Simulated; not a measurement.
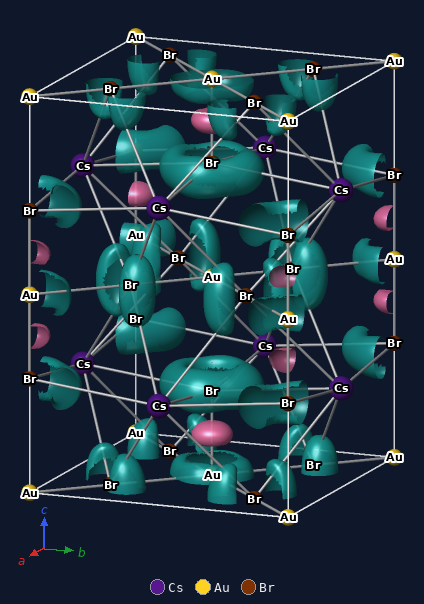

Figure 1: CsAuBr3. Density of the crystal less the densities of its Cs sublattice and of the rest (Au and Br), each computed alone with the atoms in place (the rest with spin, the Cs sublattice without): teal surfaces at +0.01 and pink ones at −0.01 e/Å³, in the conventional cell seen slightly off an axis (the regions close to the nuclei are left out). Cores are masked to 1.0 Å (Cs), 0.9 Å (Au) and 0.8 Å (Br).

Space group I4/mmm; not relaxed (largest force 0.6 eV/Å).

Computed with an electronic-structure code, DFT r2SCAN, scalar-relativistic, plane waves, PAW.

In a PAW calculation such maps are meaningful between the atoms, not at the nuclei.

```yaml
crystal:
  lattice:
    - [7.75920, 0.00000, 0.00000]
    - [0.00000, 7.75920, 0.00000]
    - [0.00000, 0.00000, 11.30790]
  atoms:
    - { symbol: Cs, position: [0.00000, 0.50000, 0.25000] }
    - { symbol: Cs, position: [0.50000, 0.00000, 0.75000] }
    - { symbol: Cs, position: [0.50000, 0.00000, 0.25000] }
    - { symbol: Cs, position: [0.00000, 0.50000, 0.75000] }
    - { symbol: Au, position: [0.00000, 0.00000, 0.00000] }
    - { symbol: Au, position: [0.50000, 0.50000, 0.50000] }
    - { symbol: Au, position: [0.50000, 0.50000, 0.00000] }
    - { symbol: Au, position: [0.00000, 0.00000, 0.50000] }
    - { symbol: Br, position: [0.22200, 0.22200, 0.00000] }
    - { symbol: Br, position: [0.72200, 0.72200, 0.50000] }
    - { symbol: Br, position: [0.77800, 0.22200, 0.00000] }
    - { symbol: Br, position: [0.27800, 0.72200, 0.50000] }
    - { symbol: Br, position: [0.77800, 0.77800, 0.00000] }
    - { symbol: Br, position: [0.27800, 0.27800, 0.50000] }
    - { symbol: Br, position: [0.22200, 0.77800, 0.00000] }
    - { symbol: Br, position: [0.72200, 0.27800, 0.50000] }
    - { symbol: Br, position: [0.50000, 0.50000, 0.21220] }
    - { symbol: Br, position: [0.00000, 0.00000, 0.71220] }
    - { symbol: Br, position: [0.00000, 0.00000, 0.28780] }
    - { symbol: Br, position: [0.50000, 0.50000, 0.78780] }
```

What does the difference density show?

Over the whole cell, outside the masked cores, the largest gain, 0.02 e/Å³, lies 1.0 Å from a bromine nucleus, and the largest loss, 0.018 e/Å³, lies 1.1 Å from a gold nucleus and 1.3 Å from a bromine one.
About 0.3 e is rearranged for each Cs atom.
By Bader's partition Cs carries +0.88 e, so it gives electrons to the rest.

What is E(crystal) − E(Cs sublattice) − E(rest) for each Cs atom?

E(crystal) − E(Cs sublattice) − E(rest) is −5.6 eV for each Cs atom (negative: bound). The references are the frozen sublattices, not the elements, so this isn't a formation energy. A moment in a sublattice run without spin would make it less negative.

Run times: 3 timed runs behind this (inputs of 2 to 10 atoms) took 15 s to 2.6 min of wall time each, on 2 threads of Arm Neoverse V1. Launch command: `dft run input.yaml --threads 2 --pin off --max-ram 4096MiB --backend cpu --events-out ev --progress --plain --runs-dir out`. The hosts were shared, and the program was a development build.
